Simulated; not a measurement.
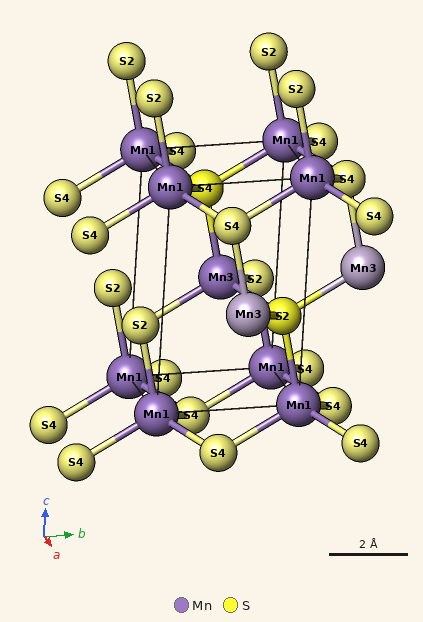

*The structure (ball-and-stick view of the reduced cell, seen slightly off an axis; neighbours outside the cell are drawn fainter; atoms are numbered from 1 in the order of the input).*

**Run report: MnS, single-point calculation**

The run: single-point calculation of MnS (F-43m, 4 atoms in the cell). Method and program: DFT r2SCAN+U, scalar-relativistic, plane waves, PAW, Ueff = 2 eV on Mn atom 1 d; Ueff = 2 eV on Mn atom 3 d, spin-polarised.

The structure derives from an entry of the Crystallography Open Database. It belongs to a series of runs on one base structure; here: from atoms, symmetry kept, no search. Figures and captions count atoms from 1; the log counts them from 0 in places.

## What the program printed
```
Mn: projections on atomic orbitals take those of the free atom [Ne] 3s2 3p6 3d5 4s2, of charge +0.00 (hamiltonian.pseudopotentials.projection_atoms); the dataset's partial waves leave at most 9.0e-7 of an orbital's norm unspanned inside its sphere
S: projections on atomic orbitals take those of the free atom [Ne] 3s2 3p4, of charge +0.00 (hamiltonian.pseudopotentials.projection_atoms); the dataset's partial waves leave at most 1.6e-7 of an orbital's norm unspanned inside its sphere
Engine: dft, aarch64-unknown-linux-gnu
Pseudopotentials: kind: paw
Pseudopotential: Mn, paw, valence charge 15, recommended cutoff 500 eV (meta_gga), Mn.paw
Pseudopotential: S, paw, valence charge 6, recommended cutoff 500 eV (meta_gga), S.paw
Functional definition: r2SCAN
  parameter k0 = 0.174
  parameter k1 = 0.065
  parameter a1 = 4.9479
  exchange = r2scan_x(k0 = k0, k1 = k1, a1 = a1)
  correlation = r2scan_c
Crystal: 4 atoms, lattice volume = 87.808 Å³
Basis set: ecut = 500 eV, 2243 PW (Γ), exchange–correlation on 120×120×240 points (64 copies of the dense FFT grid, shifted against one another)
Bands: 32, of which v1, the nominal top of the filled ones, is band 21 counted from 1 (20 counted from 0)
Symmetry: 6 space group operations
Space group: R3m (ITA 160), of the structure as read, at distance tolerance 4.4e-5 Å
Magnetic group: BNS 160.68 (UNI 1298), of the structure as read, at distance tolerance 4.4e-5 Å
k-points: 32 of 216 (time reversal used)
Non-local potential: Mn, projectors of the file, l = 0: 3, l = 1: 2, l = 2: 3, l = 3: 1
Non-local potential: S, projectors of the file, l = 0: 2, l = 1: 2, l = 2: 2
PAW form: soft (Blöchl's): semilocal exchange-correlation on the pseudo side does not see the compensation charge
PAW frozen core: Mn, regenerated for the run's functional (the file was generated under x = pbe(κ = 0.804, μ = 0.2195149727645171), c = pbe(β = 0.06672455060314922))
PAW frozen core: S, regenerated for the run's functional (the file was generated under x = pbe(κ = 0.804, μ = 0.2195149727645171), c = pbe(β = 0.06672455060314922))
PAW one-centre angular grid: Mn, 590 points (default); XC on 160 Gauss nodes
PAW one-centre angular grid: S, 302 points (default); XC on 160 Gauss nodes
Initial density: superposition of atomic densities (chi_scale 0.1, normalization cell, long waves kept (reshape's long-wave potential 0.00 eV rms))
Starting moments: Σ|m| = 10 μB on 2 of 4 sites
Starting magnetic order: antiferromagnet; a translation exchanges its spin sublattices: spin-degenerate at every k-point
Initial wavefunctions: pseudopotential atomic-orbital guess
Functional: x = r2scan, c = r2scan; τ floored in thin density (d = 2e-4 eV/Å³)
SCF iter   1: F=-9620.940446 eV  HF=-9624.040701 eV  |F-HF|=3.10e0  |Δ(HF+E_count)|=         —  Δρ=3.93e-2 (↑3.93e-2 ↓3.93e-2)  dr2=4.43e0  dr2_τ=1.52e-2  dr2_m=6.38e-2  M=0.000 μB ∫|m|=9.549 μB  β_m=0.30  ethr=3.10e-3  ⟨swp⟩=5.6  Hψ=4310  notcnv=0  defer=1
preconditioner: auto → Resta (q_TF=auto, 2.413 Å⁻¹)  ε∞=4.8  [insulator: Δε(μ)=2.039 eV  Ē_g=10.392 eV  σ=0.050 eV  W_gap=1.00  n_scr=22 (ndim 8)  ℏωp=20.2 eV  f_vac=0.000  D(μ)=0.00/eV (n_scr^D=0)  ε∞_Penn≈4.8]
spin=Collinear: Resta preconditioning applied to the charge; magnetization (m = ρ↑ − ρ↓) channel mixes plain (no charge-response kernel on spin).
SCF iter   2: F=-9622.866478 eV  HF=-9623.272088 eV  |F-HF|=4.06e-1  |Δ(HF+E_count)|=   7.69e-1  Δρ=1.81e-2 (↑1.81e-2 ↓1.81e-2)  dr2=1.13e0  dr2_τ=1.71e-2  dr2_m=1.39e-2  M=0.000 μB ∫|m|=9.628 μB  β_m=0.30  ethr=3.10e-3  ⟨swp⟩=2.4  Hψ=1979  notcnv=0  defer=156
Mixer restart at iter 2: flushing history
spin-set hold released at iteration 2 (the charge has settled, or the pull on large starting moments outlasts its swing): the magnetisation degrees of freedom join the quasi-Newton model from the next iteration; the mixer history was flushed
SCF iter   3: F=-9623.134885 eV  HF=-9623.235020 eV  |F-HF|=1.00e-1  |Δ(HF+E_count)|=   3.71e-2  Δρ=1.12e-2 (↑1.12e-2 ↓1.12e-2)  dr2=4.80e-1  dr2_τ=4.64e-3  dr2_m=1.00e-2  M=0.000 μB ∫|m|=9.635 μB  β_m=0.30  ethr=2.69e-3  ⟨swp⟩=2.0  Hψ=1599  notcnv=0  defer=151  κ⁻¹=1.0e0(r=1)
SCF iter   4: F=-9623.237376 eV  HF=-9623.240533 eV  |F-HF|=3.16e-3  |Δ(HF+E_count)|=   5.51e-3  Δρ=5.93e-3 (↑5.93e-3 ↓5.93e-3)  dr2=9.35e-2  dr2_τ=7.71e-4  dr2_m=8.65e-3  M=0.000 μB ∫|m|=9.642 μB  β_m=0.30  ethr=1.14e-3  ⟨swp⟩=2.8  Hψ=1658  notcnv=0  defer=151  κ⁻¹=1.5e-2(r=2)
SCF iter   5: F=-9623.253420 eV  HF=-9623.253732 eV  |F-HF|=3.12e-4  |Δ(HF+E_count)|=   1.32e-2  Δρ=1.26e-3 (↑1.26e-3 ↓1.26e-3)  dr2=4.40e-3  dr2_τ=8.83e-5  dr2_m=4.19e-5  M=0.000 μB ∫|m|=9.649 μB  β_m=0.30  ethr=2.23e-4  ⟨swp⟩=2.4  Hψ=1986  notcnv=0  defer=140  κ⁻¹=5.4e-4(r=3)
SCF iter   6: F=-9623.254504 eV  HF=-9623.254012 eV  |F-HF|=4.92e-4  |Δ(HF+E_count)|=   2.80e-4  Δρ=1.04e-3 (↑1.04e-3 ↓1.04e-3)  dr2=2.47e-3  dr2_τ=3.59e-5  dr2_m=3.90e-5  M=0.000 μB ∫|m|=9.653 μB  β_m=0.30  ethr=1.05e-5  ⟨swp⟩=2.0  Hψ=1556  notcnv=0  defer=140  κ⁻¹=4.6e-4(r=4)
SCF iter   7: F=-9623.254707 eV  HF=-9623.254542 eV  |F-HF|=1.66e-4  |Δ(HF+E_count)|=   5.29e-4  Δρ=2.86e-4 (↑2.86e-4 ↓2.86e-4)  dr2=1.11e-4  dr2_τ=1.56e-6  dr2_m=3.17e-5  M=0.000 μB ∫|m|=9.657 μB  β_m=0.30  ethr=5.87e-6  ⟨swp⟩=2.0  Hψ=1577  notcnv=0  defer=140  κ⁻¹=6.9e-5(r=5)
SCF iter   8: F=-9623.254730 eV  HF=-9623.254626 eV  |F-HF|=1.04e-4  |Δ(HF+E_count)|=   8.41e-5  Δρ=2.67e-4 (↑2.67e-4 ↓2.67e-4)  dr2=6.86e-5  dr2_τ=1.06e-6  dr2_m=2.46e-5  M=0.000 μB ∫|m|=9.657 μB  β_m=0.30  ethr=2.65e-7  ⟨swp⟩=2.7  Hψ=1581  notcnv=0  defer=140  κ⁻¹=2.3e-5(r=6)
SCF iter   9: F=-9623.254735 eV  HF=-9623.254742 eV  |F-HF|=6.86e-6  |Δ(HF+E_count)|=   1.16e-4  Δρ=3.93e-5 (↑3.93e-5 ↓3.93e-5)  dr2=3.34e-6  dr2_τ=8.35e-8  dr2_m=2.19e-7  M=0.000 μB ∫|m|=9.656 μB  β_m=0.30  ethr=1.63e-7  ⟨swp⟩=2.0  Hψ=1574  notcnv=0  defer=140  κ⁻¹=7.9e-7(r=7)
SCF iter  10: F=-9623.254737 eV  HF=-9623.254738 eV  |F-HF|=1.39e-6  |Δ(HF+E_count)|=   4.19e-6  Δρ=2.68e-5 (↑2.68e-5 ↓2.68e-5)  dr2=8.81e-7  dr2_τ=2.46e-8  dr2_m=2.12e-7  M=0.000 μB ∫|m|=9.656 μB  β_m=0.30  ethr=7.95e-9  ⟨swp⟩=2.1  Hψ=1222  notcnv=0  defer=140  κ⁻¹=4.4e-7(r=8)
SCF iter  11: F=-9623.254737 eV  HF=-9623.254737 eV  |F-HF|=1.38e-7  |Δ(HF+E_count)|=   6.46e-7  Δρ=1.23e-5 (↑1.23e-5 ↓1.23e-5)  dr2=2.84e-7  dr2_τ=1.36e-9  dr2_m=3.20e-8  M=0.000 μB ∫|m|=9.656 μB  β_m=0.30  ethr=2.10e-9  ⟨swp⟩=2.0  Hψ=1556  notcnv=0  defer=140  κ⁻¹=3.3e-8(r=8)
SCF iter  12: F=-9623.254738 eV  HF=-9623.254738 eV  |F-HF|=2.09e-8  |Δ(HF+E_count)|=   1.80e-7  Δρ=6.41e-6 (↑6.41e-6 ↓6.41e-6)  dr2=8.53e-8  dr2_τ=6.65e-10  dr2_m=8.07e-9  M=0.000 μB ∫|m|=9.656 μB  β_m=0.30  ethr=2.38e-10  ⟨swp⟩=9.8  Hψ=5168  notcnv=0  κ⁻¹=5.1e-8(r=8)
SCF iter  13: F=-9623.254738 eV  HF=-9623.254738 eV  |F-HF|=2.55e-9  |Δ(HF+E_count)|=   1.06e-9  Δρ=1.32e-6 (↑1.32e-6 ↓1.32e-6)  dr2=5.87e-9  dr2_τ=4.38e-11  dr2_m=1.83e-10  M=0.000 μB ∫|m|=9.656 μB  ethr=2.03e-10  ⟨swp⟩=4.9  Hψ=3724  notcnv=0
SCF 1 converged in 13 iterations: F = -9623.254738 eV  dr2 = 5.87e-9
  greatest PAW one-centre occupation: 1.005 electrons in one spin orbital (limit 2), on the Mn atom at site 2 (counted from 0), in its partial waves of l = 1
```

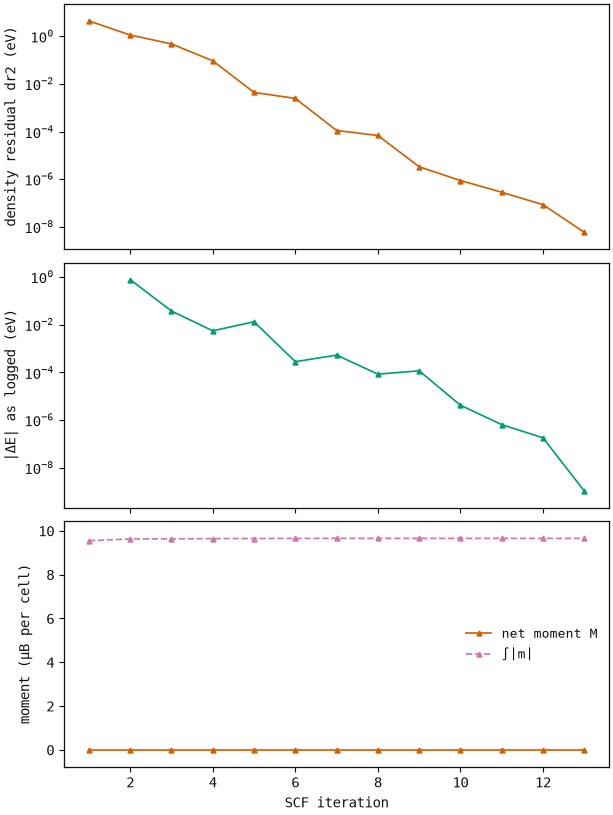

*Convergence of the self-consistent field: density residual dr2, size of the energy change and magnetic moment against the SCF iteration.*

The residual falls at every step. The net moment stays at 0.0 μB per cell.

```
this state was not tested for a lower state beside it, because the mixer in use, unlike msr1, does not test its closes by its own steps (another_mixer; see scf.mixing.algorithm and scf.lower_state_search)
SCF converged after 13 iterations
Magnetization: 0.0000 μB (21.0000 up, 21.0000 down)
Absolute magnetization: 9.6571 μB (∫|ρ↑−ρ↓|, with the PAW one-centre terms)
Spin contamination: 4.9440 ħ² per cell (⟨S²⟩ above its minimum at these occupations)
Per-site moments (μB) at R_I (Å): [(4.307982406952592, 1.0002593413710263), (-0.03364482645720035, 1.0002593413710266), (-4.3079824069525925, 1.0002593413710266), (0.033644826457199836, 1.0002593413710263)]
Free energy (F): -9623.254738 eV
Harris-Foulkes:  -9623.254738 eV  (|F-HF|=2.55e-9)
Internal energy: -9623.254738 eV  (E = F + TS)
E sigma→0 (E₀):  -9623.254738 eV
Fermi energy:    7.752337 eV
--- Per-component energies (eV) ---
  E_band       = -769.447166
  E_kinetic    = 809.731536
  E_local      = -5595.209713  (includes V_loc(G=0)·N_el)
  E_nonlocal   = 565.175234
  E_hartree    = 2297.153147
  E_xc         = -397.631673
  E_vxc        = -503.909973  (∫ρ·V_xc dr)
  E_hubbard    = 0.661502  (on-site DFT+U / exact-exchange correction)
  E_vhub       = -9.232398  (the Hubbard potential's part of the band-sum identity)
  E_paw        = -3854.154815  (= ΣΔE_a)
  E_vpaw       = -660.894989  (= ΣTr[D̂ρ^β])
  E_aug_tail   = -0.000007  (compensation charges beyond the density's cutoff)
  E_vtau       = 30.582510  (kinetic-family band-sum trace: ∫τ·v_τ [+ j·A + Jᵃ·Aᵃ] dr)
  E_ewald      = -3448.194329
  E_core_change = -0.785620  (= ΣΔE_core)
  E_smearing   = -0.000000  (= −TS)
  E_closure    = -0.000000  (closes the sum)
  Σ components = -9623.254738   (vs F -9623.254738, Δ=0.00e0)
--- Forces (eV/Å), atoms counted from 1 ---
  atom   1  Mn     0.08130838     0.08130838    -0.08130838
  atom   2  S     -0.08129503    -0.08129503     0.08129503
  atom   3  Mn     0.08130838     0.08130838    -0.08130838
  atom   4  S     -0.08129503    -0.08129503     0.08129503
  max |Σ_I F_I| component: 2.67e-5 eV/Å
--- Stress (GPa, compression-positive) ---
        1.639600      -0.686014       0.686014
       -0.686014       1.639600       0.686014
        0.686014       0.686014       1.639600
  P = ⅓ Tr σ = 1.6396 GPa (16.396 kbar)
--- Band table (eV; the first three rows and the last of 64) ---
  k-point 0 ↑: bands = ["-78.3882", "-72.1176", "-45.8730", "-45.8730", "-45.8591", "-39.6296", "-39.6167", "-39.6167", "-6.9703", "-6.2788", "1.4910", "1.4910", "1.6235", "2.0235", "2.4993", "2.4993", "4.3171", "4.3171", "5.7087", "6.4764", "6.4764", "9.1061", "10.0250", "10.0250", "10.6981", "11.4167", "11.4167", "11.7613", "13.9176", "13.9176", "14.0622", "14.8090"]
  k-point 1 ↑: bands = ["-78.3882", "-72.1176", "-45.8730", "-45.8730", "-45.8591", "-39.6295", "-39.6166", "-39.6166", "-6.9305", "-6.3284", "1.4913", "1.4913", "1.5224", "2.2126", "2.5037", "2.5037", "4.3076", "4.3076", "5.5391", "6.4747", "6.4747", "9.3509", "10.0362", "10.0362", "10.6963", "11.3993", "11.3993", "11.6911", "13.9770", "13.9770", "14.0005", "14.8959"]
  k-point 2 ↑: bands = ["-78.3882", "-72.1176", "-45.8730", "-45.8730", "-45.8591", "-39.6296", "-39.6166", "-39.6166", "-6.8218", "-6.4566", "1.4136", "1.4918", "1.4918", "2.5125", "2.5125", "2.5179", "4.2888", "4.2888", "5.2098", "6.4714", "6.4714", "9.8787", "10.0577", "10.0577", "10.6696", "11.3692", "11.3692", "11.5312", "13.9155", "14.0814", "14.0814", "14.4725"]
  k-point 31 ↓: bands = ["-78.3881", "-72.1175", "-45.8750", "-45.8745", "-45.8589", "-39.6291", "-39.6202", "-39.6191", "-6.2022", "-6.0405", "1.5776", "1.8573", "2.1175", "2.2052", "2.4675", "2.6157", "2.8803", "3.5664", "4.1852", "4.6322", "4.8029", "9.1574", "9.6907", "10.1259", "10.3140", "10.8480", "12.6940", "12.9765", "13.4437", "14.2117", "15.2302", "15.4592"]
Occupation matrices written to [file]
--- Löwdin populations: 4 sites ---
  site symbol       q [e]    m [muB]
     0     Mn     13.8485     4.6829
     1      S      7.0080    -0.0857
     2     Mn     13.8485    -4.6829
     3      S      7.0080     0.0857
  spilling = 0.006834 (of n_electrons = 42.000000)
--- Occupation matrices: 2 shells (run DFT+U table (all-electron-ortho-atomic); ε = 1.20e-3) ---
  Mn0 d_3D: site group Td (-43m); on the run's cell C3v (3m)
  Mn0 d_3D up     Tr n = 4.9615  λ = 0.988 0.991 0.991 0.996 0.996  [xz 0.33 (T2 1.00) T2(1.00)/A1(1.00) | 2× xz 0.33 (T2 1.00) T2(1.00)/E(1.00) | 2× z2 0.50 (E 1.00) E(1.00)/E(1.00)]
  Mn0 d_3D dn     Tr n = 0.3162  λ = 0.031 0.031 0.081 0.081 0.092  [2× z2 0.50 (E 1.00) E(1.00)/E(1.00) | 2× xz 0.33 (T2 1.00) T2(1.00)/E(1.00) | xz 0.33 (T2 1.00) T2(1.00)/A1(1.00)]
  Mn2 d_3D: site group Td (-43m); on the run's cell C3v (3m)
  Mn2 d_3D up     Tr n = 0.3162  λ = 0.031 0.031 0.081 0.081 0.092  [2× z2 0.50 (E 1.00) E(1.00)/E(1.00) | 2× xz 0.33 (T2 1.00) T2(1.00)/E(1.00) | xz 0.33 (T2 1.00) T2(1.00)/A1(1.00)]
  Mn2 d_3D dn     Tr n = 4.9615  λ = 0.988 0.991 0.991 0.996 0.996  [xz 0.33 (T2 1.00) T2(1.00)/A1(1.00) | 2× xz 0.33 (T2 1.00) T2(1.00)/E(1.00) | 2× z2 0.50 (E 1.00) E(1.00)/E(1.00)]
  Tr n, λ and their labels are of the run-group-symmetrised matrices; stabiliser: 12 of 24 elements of G0×{1,Θ} (closed), max defect 3.6e-15 at τ = 2.6e-4
```

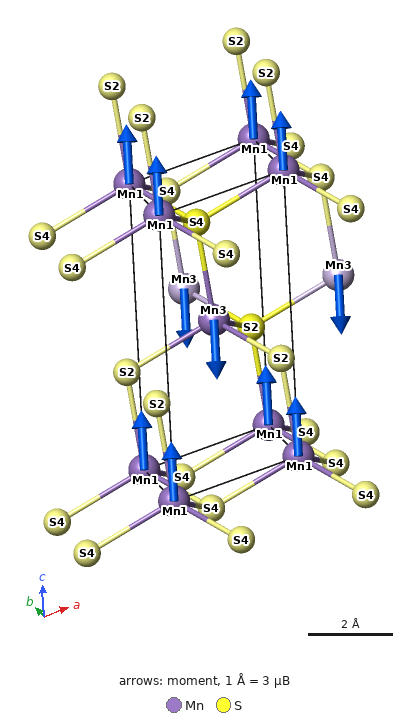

*Magnetic moments of the sites as blue arrows (ball-and-stick view of the reduced cell, seen slightly off an axis; neighbours outside the cell are drawn fainter; atoms are numbered from 1 in the order of the input); small moments hardly show. The run is collinear, so the axis drawn is arbitrary.*

Site moments: Mn3 (−4.31 μB); Mn1 (4.31 μB). They are counted near the atoms and needn't add up to the moment of the cell.

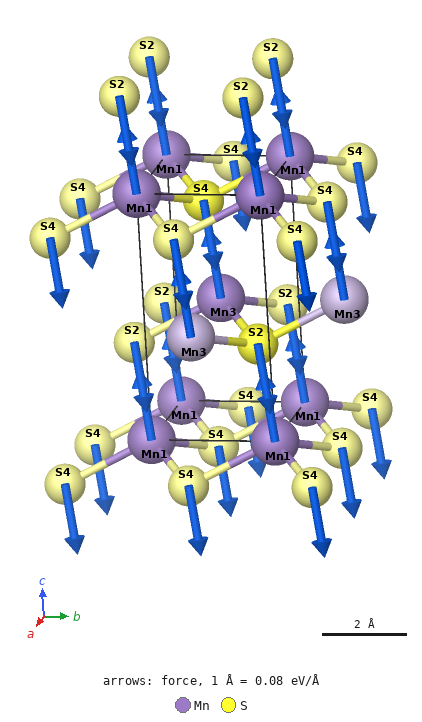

*Forces on the atoms as blue arrows (ball-and-stick view of the reduced cell, seen slightly off an axis; neighbours outside the cell are drawn fainter; atoms are numbered from 1 in the order of the input).*

The largest act on Mn1, Mn3 (0.14 eV/Å); S2, S4 (0.14 eV/Å). The geometry is not a stationary point of this energy.

This output came from the following input.

## Input
```yaml
crystal:
  lattice:
    - [0.0, 2.8, 2.8]
    - [2.8, 0.0, 2.8]
    - [5.6, 5.6, 0.0]
  atoms:
    - { symbol: Mn, position: [0.0, 0.0, 0.0], spin: 5.0 }
    - { symbol: S, position: [0.75, 0.75, 0.375] }
    - { symbol: Mn, position: [0.0, 0.0, 0.5], spin: -5.0 }
    - { symbol: S, position: [0.75, 0.75, 0.875] }
basis:
  ecutwfc: 500
  ecutrho_ratio: 4
kpoints:
  mp_grid: { grid: [6, 6, 6] }
hamiltonian:
  xc: r2scan
  hubbard:
    sites: [{ site: 0, l: d, u_eff: 2.0 }, { site: 2, l: d, u_eff: 2.0 }]
scf:
  occupations: { method: gaussian, width: 0.05 }
  lower_state_search: "off"
  max_iter: 150
output:
  forces: true
  stress: true
  eigenvalues: true
  populations: true
  hubbard: { sites: [{ site: 0, l: d }, { site: 2, l: d }] }
magnetization:
  spin_polarized: true
```

Run as:
```bash
dft run input.yaml --threads 4 --pin off --max-ram 6144MiB --backend cpu --events-out ev --progress --plain --runs-dir out
```

## Key numbers

| quantity | value |
| --- | --- |
| outcome | converged |
| space group (tolerance 0.01 Å) | F-43m (216) |
| electrons treated | 42 |
| free energy | −9623.2547 eV |
| Fermi energy | 7.752 eV |
| gap on the k-point mesh | 2.55 eV |
| net moment of the cell | 0.00 μB |
| integrated absolute moment | 9.66 μB |
| pressure | 1.64 GPa |
| largest force (length of the vector) | 0.141 eV/Å |
| hardware | 4 threads of Arm Neoverse N1, 24 GiB of memory available, shared host |
| wall time | 19 s (CPU time 73 s) |
| peak memory | 0.72 GiB |

Warnings of the run: no lower state was ruled out.
